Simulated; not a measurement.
Li₃₂BS₁₆ (cell with a defect), 49 atoms, a = 9.79 Å, b = 9.79 Å, c = 9.79 Å, α = 109.47°, β = 109.47°, γ = 109.47°.

Spin-polarised.

Theory: DFT PBEsol, scalar-relativistic, plane waves, PAW.

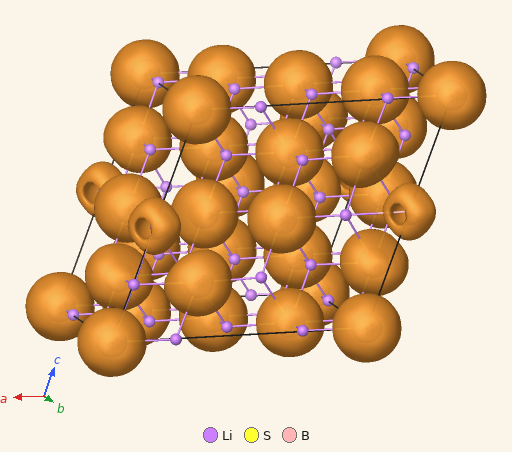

Li₃₂BS₁₆ (cell with a defect). Isosurface of the electron localisation function at 0.75 (orange), seen at an oblique angle. Only the valence region is drawn (cores and ρ < 0.01 e/Å³ removed). Sticks mark near contacts.

In a PAW calculation such maps are meaningful between the atoms, not at the nuclei.

**Describe the localisation domains.**

The ELF exceeds this value in one region wrapped around B (its valence shell) and 16 regions wrapped around S (the valence shell of each), counted in one cell of 49 atoms. Regions shared between cells count once. Along the contacts the grid gives the following. Li–S (2.41 Å): the ELF peaks at about 0.90 in the valence shell of S, 0.8 Å from its nucleus, and falls to about 0 next to Li: a closed-shell, largely ionic contact. Li–B (2.45 Å): the ELF peaks at about 0.85 in the valence shell of B, 0.8 Å from its nucleus, and is about 0.55 at the midpoint.

The PBEsol relaxation behind this (49 atoms in its input) took 2.1 min of wall time on 4 threads of Arm Neoverse V2, with a peak memory of 2.4 GiB. The command was `dft run input.yaml --threads 4 --pin off --max-ram 6144MiB --backend cpu --events-out ev --progress --plain --runs-dir out`. The host was shared with other jobs. The program was a development build.
